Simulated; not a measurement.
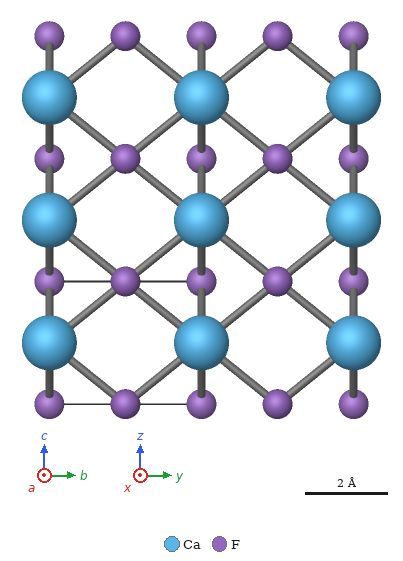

Energy scan for solid CaF2 (P4/mmm), in which the cell is strained equally along x and y and separately along z, with the atoms kept at their fractional coordinates. x, y and z are the Cartesian axes of the input. The picture shows the reference cell. The picture is a ball-and-stick view of the cell of the calculation, repeated 2 × 2 × 3 with one cell outlined, seen along the a axis.

These are results of an electronic-structure code, DFT r2SCAN, scalar-relativistic, plane waves, PAW, not measurements. (plane-wave cutoff 500 eV; k-point mesh 6 × 6 × 8; occupations gaussian; smearing width 0.05 eV; no spin polarisation). Energies (free energies at the smearing named) are counted from the cell as listed in its source, which wasn't relaxed.

```xyz
3
Lattice="3.7496 0.0000 0.0000 0.0000 3.7496 0.0000 0.0000 0.0000 3.0229" Properties=species:S:1:pos:R:3 pbc="T T T"
Ca    0.0000    0.0000    1.5114
F     0.0000    1.8748    0.0000
F     1.8748    0.0000    0.0000
```

> Predict the energy profile on a grid with rows −0.080, −0.040, 0.000, 0.040, 0.080 and columns −0.080, −0.040, 0.000, 0.040, 0.080 (strain along x and y; strain along z).

Rows: strain along x and y; columns: strain along z; values in meV/atom.

|  | −0.080 | −0.040 | 0.000 | 0.040 | 0.080 |
| --- | --- | --- | --- | --- | --- |
| −0.080 | 184.4 | 116.6 | 92.7 | 106.4 | 152.7 |
| −0.040 | 68.3 | 19.1 | 8.6 | 31.3 | 82.4 |
| 0.000 | 40.8 | 2.9 | 0.0 | 26.8 | 79.2 |
| 0.040 | 81.0 | 48.6 | 48.7 | 76.1 | 126.7 |
| 0.080 | 172.6 | 141.5 | 141.0 | 166.0 | 212.7 |

In pairs of (strain along x and y; strain along z): the lowest computed point lies at (0.000, 0.000) (0.0 meV/atom), the highest at (0.080, 0.080) (212.7 meV/atom).  Over the ranges scanned the energy rises more along the first axis, the in-plane strain. The pressure runs from −12.8 GPa at (0.080, 0.080) to 29.0 GPa at (−0.080, −0.080).

As a map, interpolated between the computed points (dots):

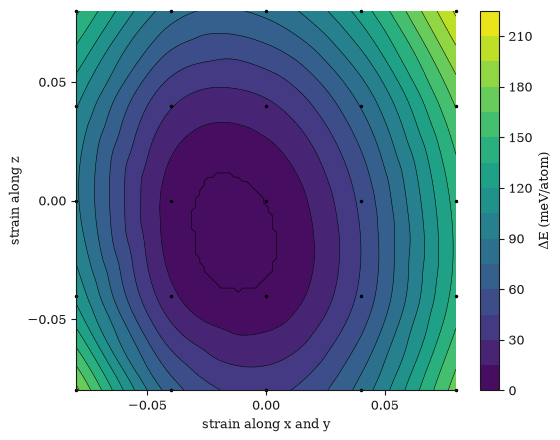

Cost: 25 of the runs behind this (r2SCAN single point; inputs of 3 atoms) took 2.7 to 5.1 s of wall time each (median 4.1 s), on one thread of Arm Neoverse V2 or virtual AMD Turin (Zen 5). Launch command: `dft run input.yaml --threads 1 --pin off --max-ram 2560MiB --backend cpu --events-out ev --progress --plain --runs-dir out`. The hosts were shared, and the program was a development build.
